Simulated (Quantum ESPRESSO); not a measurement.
Electronic-structure run of Ba

Ba (Im-3m, 1 atom in the cell), computed with Kohn-Sham DFT of a periodic cell, AM05, SG15 PBE 1.2, no spin polarisation (Quantum ESPRESSO 7.5).

The structure derives from an entry of the Crystallography Open Database.

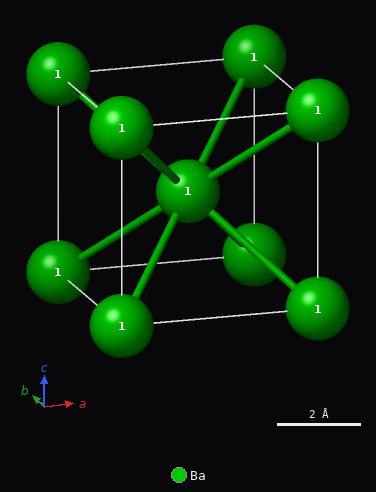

Figure 1. The structure as given in the input (ball-and-stick view of the cell 2 times as large as that of the calculation, set on its symmetry axes, seen slightly off an axis; atoms are numbered from 1 in the order of the input). An atom can appear more than once, as a periodic image.

Input:
```
&CONTROL
  calculation = 'scf'
  prefix = 'pwscf'
  outdir = './tmp'
  pseudo_dir = './pseudo'
  tprnfor = .true.
  tstress = .true.
  disk_io = 'low'
/
&SYSTEM
  ibrav = 0
  A = 4.34138535
  nat = 1
  ntyp = 1
  ecutwfc = 44
  nbnd = 10
  input_dft = 'XC-000I-000I-120L-135L-000I-000I'
  occupations = 'smearing'
  smearing = 'fd'
  degauss = 0.00367493
/
&ELECTRONS
  conv_thr = 2d-10
  electron_maxstep = 120
  mixing_beta = 0.5
/
ATOMIC_SPECIES
Ba   137.3270 Ba_ONCV_PBE-1.2.upf
CELL_PARAMETERS alat
  -0.5773502691    0.5773502691    0.5773502691
   0.5773502691   -0.5773502691    0.5773502691
   0.5773502691    0.5773502691   -0.5773502691
ATOMIC_POSITIONS alat
Ba     0.0000000000    0.0000000000    0.0000000000
K_POINTS automatic
8 8 8 0 0 0
```

File bands.in:
```
&CONTROL
  calculation = 'bands'
  prefix = 'pwscf'
  outdir = './tmp'
  pseudo_dir = './pseudo'
  disk_io = 'low'
  verbosity = 'high'
/
&SYSTEM
  ibrav = 0
  A = 4.34138535
  nat = 1
  ntyp = 1
  ecutwfc = 44
  nbnd = 10
  input_dft = 'XC-000I-000I-120L-135L-000I-000I'
  occupations = 'smearing'
  smearing = 'fd'
  degauss = 0.00367493
/
&ELECTRONS
  conv_thr = 1d-08
  electron_maxstep = 120
  mixing_beta = 0.5
  diago_full_acc = .true.
  startingwfc = 'random'
/
ATOMIC_SPECIES
Ba   137.3270 Ba_ONCV_PBE-1.2.upf
CELL_PARAMETERS alat
  -0.5773502691    0.5773502691    0.5773502691
   0.5773502691   -0.5773502691    0.5773502691
   0.5773502691    0.5773502691   -0.5773502691
ATOMIC_POSITIONS alat
Ba     0.0000000000    0.0000000000    0.0000000000
K_POINTS crystal
60
 0.0000000000  0.0000000000  0.0000000000 1
 0.0416666667 -0.0416666667  0.0416666667 1
 0.0833333333 -0.0833333333  0.0833333333 1
 0.1250000000 -0.1250000000  0.1250000000 1
 0.1666666667 -0.1666666667  0.1666666667 1
 0.2083333333 -0.2083333333  0.2083333333 1
 0.2500000000 -0.2500000000  0.2500000000 1
 0.2916666667 -0.2916666667  0.2916666667 1
 0.3333333333 -0.3333333333  0.3333333333 1
 0.3750000000 -0.3750000000  0.3750000000 1
 0.4166666667 -0.4166666667  0.4166666667 1
 0.4583333333 -0.4583333333  0.4583333333 1
 0.5000000000 -0.5000000000  0.5000000000 1
 0.4375000000 -0.4375000000  0.5000000000 1
 0.3750000000 -0.3750000000  0.5000000000 1
 0.3125000000 -0.3125000000  0.5000000000 1
 0.2500000000 -0.2500000000  0.5000000000 1
 0.1875000000 -0.1875000000  0.5000000000 1
 0.1250000000 -0.1250000000  0.5000000000 1
 0.0625000000 -0.0625000000  0.5000000000 1
 0.0000000000  0.0000000000  0.5000000000 1
 0.0000000000  0.0000000000  0.4444444444 1
 0.0000000000  0.0000000000  0.3888888889 1
 0.0000000000  0.0000000000  0.3333333333 1
 0.0000000000  0.0000000000  0.2777777778 1
 0.0000000000  0.0000000000  0.2222222222 1
 0.0000000000  0.0000000000  0.1666666667 1
 0.0000000000  0.0000000000  0.1111111111 1
 0.0000000000  0.0000000000  0.0555555556 1
 0.0000000000  0.0000000000  0.0000000000 1
 0.0227272727  0.0227272727  0.0227272727 1
 0.0454545455  0.0454545455  0.0454545455 1
 0.0681818182  0.0681818182  0.0681818182 1
 0.0909090909  0.0909090909  0.0909090909 1
 0.1136363636  0.1136363636  0.1136363636 1
 0.1363636364  0.1363636364  0.1363636364 1
 0.1590909091  0.1590909091  0.1590909091 1
 0.1818181818  0.1818181818  0.1818181818 1
 0.2045454545  0.2045454545  0.2045454545 1
 0.2272727273  0.2272727273  0.2272727273 1
 0.2500000000  0.2500000000  0.2500000000 1
 0.2708333333  0.1875000000  0.2708333333 1
 0.2916666667  0.1250000000  0.2916666667 1
 0.3125000000  0.0625000000  0.3125000000 1
 0.3333333333  0.0000000000  0.3333333333 1
 0.3541666667 -0.0625000000  0.3541666667 1
 0.3750000000 -0.1250000000  0.3750000000 1
 0.3958333333 -0.1875000000  0.3958333333 1
 0.4166666667 -0.2500000000  0.4166666667 1
 0.4375000000 -0.3125000000  0.4375000000 1
 0.4583333333 -0.3750000000  0.4583333333 1
 0.4791666667 -0.4375000000  0.4791666667 1
 0.5000000000 -0.5000000000  0.5000000000 1
 0.2500000000  0.2500000000  0.2500000000 1
 0.2083333333  0.2083333333  0.2916666667 1
 0.1666666667  0.1666666667  0.3333333333 1
 0.1250000000  0.1250000000  0.3750000000 1
 0.0833333333  0.0833333333  0.4166666667 1
 0.0416666667  0.0416666667  0.4583333333 1
 0.0000000000  0.0000000000  0.5000000000 1
```

Command:
```bash
OMP_NUM_THREADS=1 pw.x -in pw.in > pw.out
OMP_NUM_THREADS=1 pw.x -in bands.in > bands.out
```

Output:
```
This program is part of the open-source Quantum ESPRESSO suite
     for quantum simulation of materials; please cite
         "P. Giannozzi et al., J. Phys.:Condens. Matter 21 395502 (2009);
         "P. Giannozzi et al., J. Phys.:Condens. Matter 29 465901 (2017);
         "P. Giannozzi et al., J. Chem. Phys. 152 154105 (2020);
          URL
     in publications or presentations arising from this work. More details at

     IMPORTANT: XC functional enforced from input :
     Exchange-correlation= XC-000I-000I-120L-135L-000I-000I
                           (   0   0 120 135   0   0   0)
     Any further DFT definition will be discarded
     Please, verify this is what you really want

     Message from routine setup:
     using ibrav=0 with symmetry is DISCOURAGED, use correct ibrav instead

     G-vector sticks info
     --------------------
     sticks:   dense  smooth     PW     G-vecs:    dense   smooth      PW
     Sum         889     889    307                16757    16757    3367

     Using Slab Decomposition

     bravais-lattice index     =            0
     lattice parameter (alat)  =       8.2040  a.u.
     unit-cell volume          =     425.0693 (a.u.)^3
     number of atoms/cell      =            1
     number of atomic types    =            1
     number of electrons       =        10.00
     number of Kohn-Sham states=           10
     kinetic-energy cutoff     =      44.0000  Ry
     charge density cutoff     =     176.0000  Ry
     scf convergence threshold =      2.0E-10
     mixing beta               =       0.5000
     number of iterations used =            8  plain     mixing
     Exchange-correlation= XC-000I-000I-120L-135L-000I-000I
                           (   0   0 120 135   0   0   0)

     celldm(1)=   8.204029  celldm(2)=   0.000000  celldm(3)=   0.000000
     celldm(4)=   0.000000  celldm(5)=   0.000000  celldm(6)=   0.000000

     crystal axes: (cart. coord. in units of alat)
               a(1) = (  -0.577350   0.577350   0.577350 )
               a(2) = (   0.577350  -0.577350   0.577350 )
               a(3) = (   0.577350   0.577350  -0.577350 )

     reciprocal axes: (cart. coord. in units 2 pi/alat)
               b(1) = (  0.000000  0.866025  0.866025 )
               b(2) = (  0.866025  0.000000  0.866025 )
               b(3) = (  0.866025  0.866025  0.000000 )

     PseudoPot. # 1 for Ba read from file:
     Ba_ONCV_PBE-1.2.upf
     Pseudo is Norm-conserving, Zval = 10.0
     Generated using ONCVPSP code by D. R. Hamann
     Using radial grid of  602 points,  8 beta functions with:
                l(1) =   0
                l(2) =   0
                l(3) =   1
                l(4) =   1
                l(5) =   2
                l(6) =   2
                l(7) =   3
                l(8) =   3

     atomic species   valence    mass     pseudopotential
     Ba               10.00   137.32700     Ba( 1.00)

     48 Sym. Ops., with inversion, found

   Cartesian axes

     site n.     atom                  positions (alat units)
         1        Ba     tau(   1) = (   0.0000000   0.0000000   0.0000000  )

     number of k points=    29  Fermi-Dirac smearing, width (Ry)=  0.0037
                       cart. coord. in units 2pi/alat
        k(    1) = (   0.0000000   0.0000000   0.0000000), wk =   0.0039062
        k(    2) = (   0.1082532   0.1082532   0.0000000), wk =   0.0468750
        k(    3) = (   0.2165064   0.2165064   0.0000000), wk =   0.0468750
        k(    4) = (   0.3247595   0.3247595   0.0000000), wk =   0.0468750
        k(    5) = (  -0.4330127  -0.4330127   0.0000000), wk =   0.0234375
        k(    6) = (   0.2165064   0.1082532   0.1082532), wk =   0.0937500
        k(    7) = (   0.3247595   0.2165064   0.1082532), wk =   0.1875000
        k(    8) = (   0.4330127   0.3247595   0.1082532), wk =   0.1875000
        k(    9) = (   0.4330127   0.2165064   0.2165064), wk =   0.0937500
        k(   10) = (   0.5412659   0.3247595   0.2165064), wk =   0.0937500
        k(   11) = (   0.2165064   0.2165064   0.2165064), wk =   0.0312500
        k(   12) = (   0.3247595   0.3247595   0.2165064), wk =   0.0937500
        k(   13) = (   0.4330127   0.4330127   0.2165064), wk =   0.0468750
        k(   14) = (   0.0000000   0.0000000   0.2165064), wk =   0.0234375
        k(   15) = (   0.4330127   0.3247595   0.3247595), wk =   0.0937500
        k(   16) = (   0.0000000  -0.1082532   0.3247595), wk =   0.0937500
        k(   17) = (  -0.0000000  -0.2165064   0.4330127), wk =   0.0937500
        k(   18) = (   0.1082532  -0.1082532   0.4330127), wk =   0.0937500
        k(   19) = (  -0.8660254  -0.3247595  -0.3247595), wk =   0.0468750
        k(   20) = (  -0.7577722  -0.2165064  -0.3247595), wk =   0.1875000
        k(   21) = (  -0.6495191  -0.2165064  -0.2165064), wk =   0.0312500
        k(   22) = (   0.4330127   0.4330127   0.4330127), wk =   0.0078125
        k(   23) = (   0.0000000   0.0000000   0.4330127), wk =   0.0234375
        k(   24) = (  -0.0000000  -0.1082532   0.5412659), wk =   0.0937500
        k(   25) = (  -0.8660254  -0.2165064  -0.2165064), wk =   0.0468750
        k(   26) = (  -0.7577722  -0.1082532  -0.2165064), wk =   0.0937500
        k(   27) = (  -0.0000000  -0.0000000   0.6495191), wk =   0.0234375
        k(   28) = (  -0.8660254  -0.1082532  -0.1082532), wk =   0.0468750
        k(   29) = (  -0.8660254  -0.8660254  -0.8660254), wk =   0.0039062

     Dense  grid:    16757 G-vectors     FFT dimensions: (  36,  36,  36)

     WARNING: libxc functional with ID  120 depends
      on external parameters: check the user_guide of
      QE if you need to modify them or to check their
      default values.

     WARNING: libxc functional with ID  135 depends
      on external parameters: check the user_guide of
      QE if you need to modify them or to check their
      default values.

     Initial potential from superposition of free atoms

     starting charge       9.6082, renormalised to      10.0000
     Starting wfcs are random

     Self-consistent Calculation

     iteration #  1     ecut=    44.00 Ry     beta= 0.50
     Davidson diagonalization with overlap
     ethr =  1.00E-02,  avg # of iterations =  8.1

     Threshold (ethr) on eigenvalues was too large:
     Diagonalizing with lowered threshold

     Davidson diagonalization with overlap
     ethr =  8.75E-04,  avg # of iterations =  1.3

     total energy              =     -51.35030719 Ry
     estimated scf accuracy    <       0.08500637 Ry

     iteration #  2     ecut=    44.00 Ry     beta= 0.50
     Davidson diagonalization with overlap
     ethr =  8.50E-04,  avg # of iterations =  2.0

     total energy              =     -51.35816795 Ry
     estimated scf accuracy    <       0.00568972 Ry

     iteration #  3     ecut=    44.00 Ry     beta= 0.50
     Davidson diagonalization with overlap
     ethr =  5.69E-05,  avg # of iterations =  6.5

     total energy              =     -51.35954066 Ry
     estimated scf accuracy    <       0.00030625 Ry

     iteration #  4     ecut=    44.00 Ry     beta= 0.50
     Davidson diagonalization with overlap
     ethr =  3.06E-06,  avg # of iterations =  9.2

     total energy              =     -51.35982856 Ry
     estimated scf accuracy    <       0.00000200 Ry

     iteration #  5     ecut=    44.00 Ry     beta= 0.50
     Davidson diagonalization with overlap
     ethr =  2.00E-08,  avg # of iterations =  5.3

     total energy              =     -51.35983716 Ry
     estimated scf accuracy    <       0.00000015 Ry

     iteration #  6     ecut=    44.00 Ry     beta= 0.50
     Davidson diagonalization with overlap
     ethr =  1.53E-09,  avg # of iterations =  4.2

     total energy              =     -51.35983724 Ry
     estimated scf accuracy    <          3.1E-09 Ry

     iteration #  7     ecut=    44.00 Ry     beta= 0.50
     Davidson diagonalization with overlap
     ethr =  3.11E-11,  avg # of iterations =  4.4

     End of self-consistent calculation

          k = 0.0000 0.0000 0.0000 (  2123 PWs)   bands (ev):

   -22.9951  -7.9332  -7.9332  -7.9332   3.0044   7.6247   7.6247   7.6247
     9.0555   9.0556

          k = 0.1083 0.1083 0.0000 (  2096 PWs)   bands (ev):

   -22.9887  -8.0069  -7.9559  -7.9337   3.2922   7.3857   7.4465   7.9067
     8.7212   9.0003

          k = 0.2165 0.2165 0.0000 (  2090 PWs)   bands (ev):

   -22.9732  -8.1776  -8.0098  -7.9348   4.0181   6.9073   6.9403   8.7173
     8.7773   9.0194

          k = 0.3248 0.3248 0.0000 (  2094 PWs)   bands (ev):

   -22.9575  -8.3391  -8.0627  -7.9360   4.6984   6.5961   6.7443   9.0336
     9.2864   9.9383

          k =-0.4330-0.4330 0.0000 (  2098 PWs)   bands (ev):

   -22.9510  -8.4037  -8.0843  -7.9365   4.8752   6.4720   6.9899   9.0176
     9.6120  10.4005

          k = 0.2165 0.1083 0.1083 (  2102 PWs)   bands (ev):

   -22.9777  -8.1240  -7.9829  -7.9508   3.8105   7.0221   7.0821   8.4832
     8.4860   9.2181

          k = 0.3248 0.2165 0.1083 (  2099 PWs)   bands (ev):

   -22.9621  -8.2707  -8.0487  -7.9586   4.5974   6.5681   6.7468   8.6397
     9.4498   9.5094

          k = 0.4330 0.3248 0.1083 (  2094 PWs)   bands (ev):

   -22.9511  -8.3675  -8.1004  -7.9610   5.0563   6.4788   6.7345   8.8409
     9.5853  10.6544

          k = 0.4330 0.2165 0.2165 (  2105 PWs)   bands (ev):

   -22.9511  -8.3188  -8.1315  -7.9830   5.3257   6.2497   6.6324   8.8003
     9.4369  10.5073

          k = 0.5413 0.3248 0.2165 (  2107 PWs)   bands (ev):

   -22.9465  -8.3173  -8.1912  -7.9890   5.6259   6.3339   6.4697   8.9538
     9.5015  10.4227

          k = 0.2165 0.2165 0.2165 (  2091 PWs)   bands (ev):

   -22.9661  -8.2446  -7.9918  -7.9918   4.4802   6.6049   6.6049   9.1000
     9.1000   9.5240

          k = 0.3248 0.3248 0.2165 (  2095 PWs)   bands (ev):

   -22.9544  -8.3175  -8.0792  -8.0009   5.2470   6.3757   6.4214   9.2568
     9.4822  10.4948

          k = 0.4330 0.4330 0.2165 (  2080 PWs)   bands (ev):

   -22.9496  -8.3352  -8.1274  -8.0046   5.4565   6.3050   6.6817   9.2763
     9.6622  10.4766

          k = 0.0000 0.0000 0.2165 (  2078 PWs)   bands (ev):

   -22.9825  -8.0283  -7.9792  -7.9792   3.5678   7.4735   7.4735   7.8929
     7.9166   9.4328

          k = 0.4330 0.3248 0.3248 (  2097 PWs)   bands (ev):

   -22.9490  -8.2808  -8.1586  -8.0460   5.8840   6.2620   6.3955   9.4866
     9.5908   9.9934

          k = 0.0000-0.1083 0.3248 (  2086 PWs)   bands (ev):

   -22.9676  -8.1730  -8.0344  -7.9898   4.2660   6.8760   7.1744   7.8991
     8.6042   9.6169

          k =-0.0000-0.2165 0.4330 (  2100 PWs)   bands (ev):

   -22.9525  -8.3228  -8.0886  -7.9875   4.9484   6.4974   6.8669   8.2292
     9.5707   9.8258

          k = 0.1083-0.1083 0.4330 (  2095 PWs)   bands (ev):

   -22.9532  -8.2668  -8.1042  -8.0178   4.9740   6.3613   7.1170   8.0083
     9.2089   9.6467

          k =-0.8660-0.3248-0.3248 (  2110 PWs)   bands (ev):

   -22.9463  -8.3831  -8.1107  -7.9862   5.1311   6.6141   6.7526   8.1409
     9.8471  10.9731

          k =-0.7578-0.2165-0.3248 (  2101 PWs)   bands (ev):

   -22.9429  -8.3344  -8.1664  -8.0197   5.4772   6.1978   6.8075   8.2386
     9.4321  10.8102

          k =-0.6495-0.2165-0.2165 (  2103 PWs)   bands (ev):

   -22.9389  -8.2734  -8.2734  -8.0243   6.0429   6.0430   6.2622   9.0640
     9.0643  10.4812

          k = 0.4330 0.4330 0.4330 (  2112 PWs)   bands (ev):

   -22.9481  -8.1697  -8.1697  -8.1697   6.2914   6.2914   6.2914   9.3298
     9.7151   9.7151

          k = 0.0000 0.0000 0.4330 (  2070 PWs)   bands (ev):

   -22.9540  -8.1869  -8.0929  -8.0929   4.8614   6.4922   7.6106   7.6106
     8.6580   9.3661

          k =-0.0000-0.1083 0.5413 (  2081 PWs)   bands (ev):

   -22.9404  -8.2836  -8.1500  -8.1072   5.4187   5.9905   7.6147   7.8123
     9.2208   9.6296

          k =-0.8660-0.2165-0.2165 (  2084 PWs)   bands (ev):

   -22.9348  -8.3326  -8.1733  -8.1027   5.5412   5.9425   7.5540   7.6095
     9.9930  10.7851

          k =-0.7578-0.1083-0.2165 (  2081 PWs)   bands (ev):

   -22.9314  -8.2945  -8.2288  -8.1220   5.6598   5.6890   7.3159   8.6502
     9.2679  10.7802

          k =-0.0000-0.0000 0.6495 (  2062 PWs)   bands (ev):

   -22.9283  -8.2558  -8.2101  -8.2101   5.4908   5.5563   8.4899   8.4899
     8.9490   9.7602

          k =-0.8660-0.1083-0.1083 (  2076 PWs)   bands (ev):

   -22.9232  -8.2811  -8.2345  -8.2144   5.3896   5.4246   8.5391   8.7459
     9.8758  10.6233

          k =-0.8660-0.8660-0.8660 (  2046 PWs)   bands (ev):

   -22.9184  -8.2594  -8.2594  -8.2594   5.2355   5.2355   9.7992   9.7993
     9.7994  10.5613

     the Fermi energy is     5.7514 ev

!    total energy              =     -51.35983725 Ry
     estimated scf accuracy    <          1.5E-10 Ry
     smearing contrib. (-TS)   =      -0.00059057 Ry
     internal energy E=F+TS    =     -51.35924668 Ry

     The total energy is F=E-TS. E is the sum of the following terms:
     one-electron contribution =     -14.66974363 Ry
     hartree contribution      =       8.89493033 Ry
     xc contribution           =      -7.16832708 Ry
     ewald contribution        =     -38.41610630 Ry

     convergence has been achieved in   7 iterations

     Forces acting on atoms (cartesian axes, Ry/au):

     atom    1 type  1   force =     0.00000000    0.00000000    0.00000000

     Total force =     0.000000     Total SCF correction =     0.000000

     Computing stress (Cartesian axis) and pressure

          total   stress  (Ry/bohr**3)                   (kbar)     P=       -3.26
  -0.00002218   0.00000000   0.00000000           -3.26        0.00        0.00
   0.00000000  -0.00002218   0.00000000            0.00       -3.26        0.00
   0.00000000   0.00000000  -0.00002218            0.00        0.00       -3.26

=------------------------------------------------------------------------------=
   JOB DONE.
=------------------------------------------------------------------------------=
```

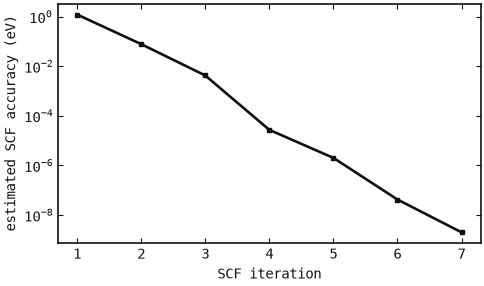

Figure 2. Convergence of the self-consistent field: estimated SCF accuracy against the iteration. The field takes 7 iterations in all.

Key numbers:

```tsv
quantity	value
outcome	converged
space group (tolerance 0.01 Å)	Im-3m (229)
electrons treated	10
free energy	−698.7862 eV
Fermi energy	5.751 eV
gap on the k-point mesh	none (metallic)
pressure	−0.33 GPa
largest force (length of the vector)	under 0.001 eV/Å
hardware	1 thread of Arm Neoverse V1, 24 GiB of memory available, shared host
wall time	50 s
peak memory	0.09 GiB
```

Notes:

Further notes kept with the run: potentials made for another functional; eigenvalues not converged. Points of doubt noted for this run: potentials made for another functional.
